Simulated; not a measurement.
The coordinates of a crystal:

```
Na Mo O
1.0
     3.23355    0.00000    0.00000
    -1.61678    2.80034    0.00000
     0.00000    0.00000   15.65795
Na Mo O
3 3 6
Direct
  0.66667 0.33333 0.83333
  0.33333 0.66667 0.16667
  0.00000 0.00000 0.50000
  0.00000 0.00000 0.00000
  0.66667 0.33333 0.33333
  0.33333 0.66667 0.66667
  0.33333 0.66667 0.93177
  0.00000 0.00000 0.73490
  0.00000 0.00000 0.26510
  0.66667 0.33333 0.06823
  0.66667 0.33333 0.59844
  0.33333 0.66667 0.40156
```

> Give a crystallographic description of this input.

The stoichiometry is NaMoO2. Its lattice is rhombohedral (trigonal R), its space group R-3m (No. 166). Structure type: α-NaFeO₂ type. Atoms per cell: 12 (3 Na, 3 Mo, 6 O). Na is linked to six O in a distorted octahedral arrangement at 2.42 Å. Mo bonds to six O in a distorted octahedral arrangement at 2.15 Å. The neighbours of O are three Na and three Mo in a distorted octahedral arrangement (2.42 Å to Na, 2.15 Å to Mo). Not all metal-metal contacts are counted. With all bonds counted the structure is a three-dimensional framework. Leaving out the bonds to Na, what remains is MoO2 layers parallel to (001).

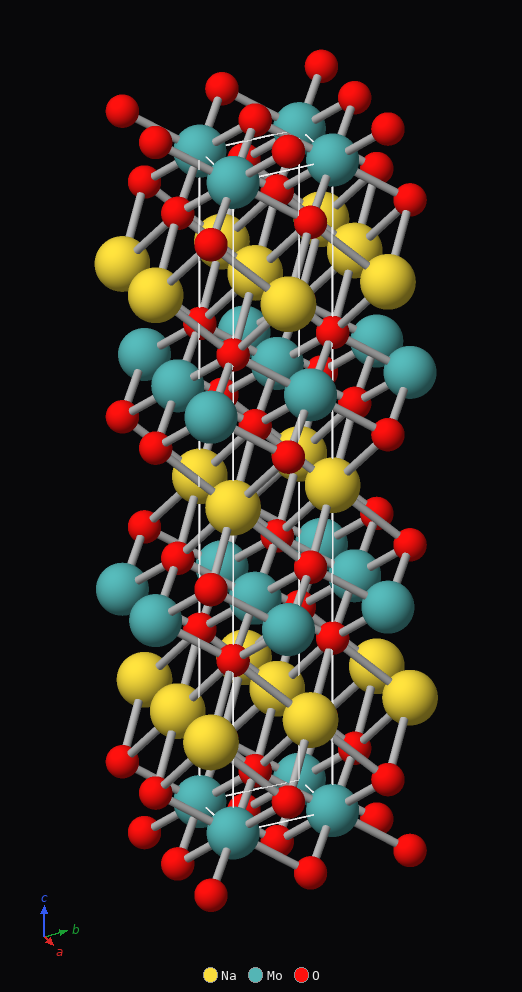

Drawn in the ball-and-stick manner and seen slightly off an axis. Atoms at the boundary of the conventional unit cell (the box) are drawn once for each face, edge or corner they touch. Every bond is drawn to its end, so some atoms lie outside the box.

Provenance: a structure listed in the Materials Project. Earlier steps of the study, as a rule a relaxation of our own, may have changed the cell and positions, so they can lie some per cent off the listed ones. A calculation with the program used it as input.

At this level of theory the run's own cell isn't at rest (stretched, at -10 GPa), so its distances can differ from those at equilibrium, the more so the softer the solid.

The run behind this (4 atoms in its input) took 10 s on 2 threads of Arm Neoverse V1, with a peak memory of 0.42 GiB. Launch command: `dft run input.yaml --threads 2 --pin off --max-ram 6144MiB --backend cpu --events-out ev --progress --plain --runs-dir out`. The host was shared with other jobs. The program was a development build.
